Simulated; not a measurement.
System: ZrGeTe.

The calculation's input:

```
crystal:
  lattice:
    - [3.8218189503, 0.0, 0.0]
    - [0.0, 3.8218189503, 0.0]
    - [0.0, 0.0, 9.94987101]
  atoms:
    - { symbol: Zr, position: [0.0, 0.5, 0.2202684284] }
    - { symbol: Zr, position: [0.5, 0.0, 0.7797315716] }
    - { symbol: Ge, position: [0.0, 0.0, 0.0] }
    - { symbol: Ge, position: [0.5, 0.5, 0.0] }
    - { symbol: Te, position: [0.0, 0.5, 0.6486914728] }
    - { symbol: Te, position: [0.5, 0.0, 0.3513085272] }
basis:
  ecutwfc: 420
kpoints:
  mp_grid: { grid: [10, 10, 4] }
hamiltonian:
  xc: pbe
scf:
  occupations: { method: gaussian, width: 0.1 }
output:
  forces: true
  stress: true
  eigenvalues: true
  write_density: true
  write_potential: true
  elf: true
  volumetric_format: npy
relax:
  adjacent_minimum: "off"
  f_tol: 0.01
  max_steps: 30
  cell: { stress_tol: 0.1, fix: [volume] }
```

Launched as:

```sh
dft run input.yaml --threads 1 --pin off --max-ram 2560MiB --backend cpu --events-out ev --progress --plain --runs-dir out
```

Below, planes, directions and counts refer to the conventional cell (a = 3.78 Å, b = 3.78 Å, c = 10.17 Å, α = 90.00°, β = 90.00°, γ = 90.00°).

The fields are those of the run's last geometry, not of the input's.

Space group P4/nmm; changed on purpose from its base cell (volume × 1.06, shape and atoms relaxed).

Computed with DFT PBE, scalar-relativistic, plane waves, PAW.

Question: Predict the valence pseudo-density and electron localisation function between the atoms.

Answer: Zr–Ge (2.88 Å): ρ at the midpoint is about 0.27 e/Å³; the ELF peaks at about 0.60 in the valence shell of Ge, 1.2 Å from its nucleus, and is about 0.40 at the midpoint.

Question: Does the calculation make it a metal, or give it a gap?

Answer: It has no gap at the Fermi level in this calculation.

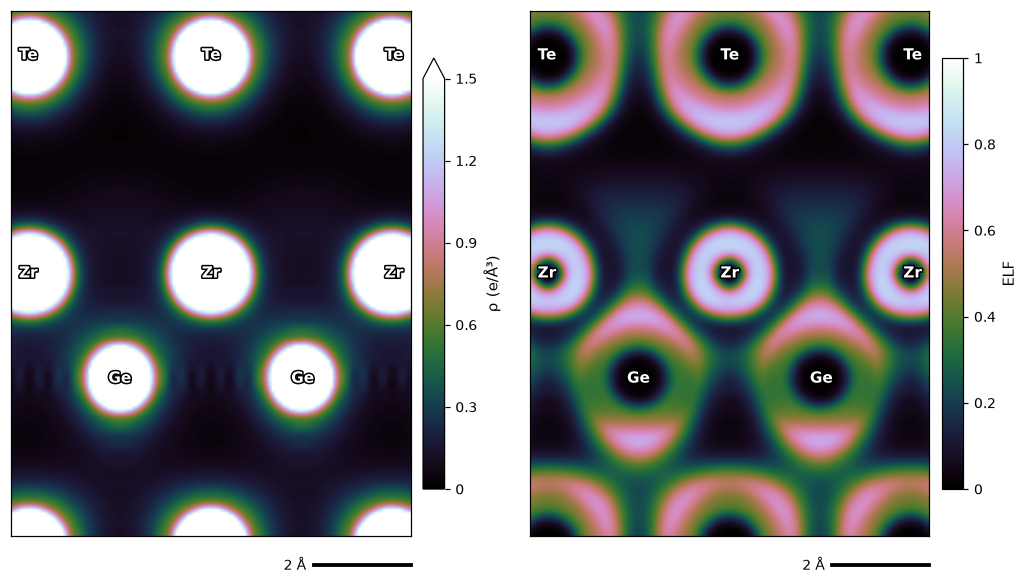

Computed valence pseudo-density and electron localisation function on the (010) plane of the conventional cell, in this order. 

The density is the valence pseudo-density of a PAW calculation; it isn't the true density close to the nuclei.

The PBE fixed-volume relaxation behind this (6 atoms in its input) took 3.4 min (wall time) on one thread of Arm Neoverse V1. The host was shared, and the program was a development build.
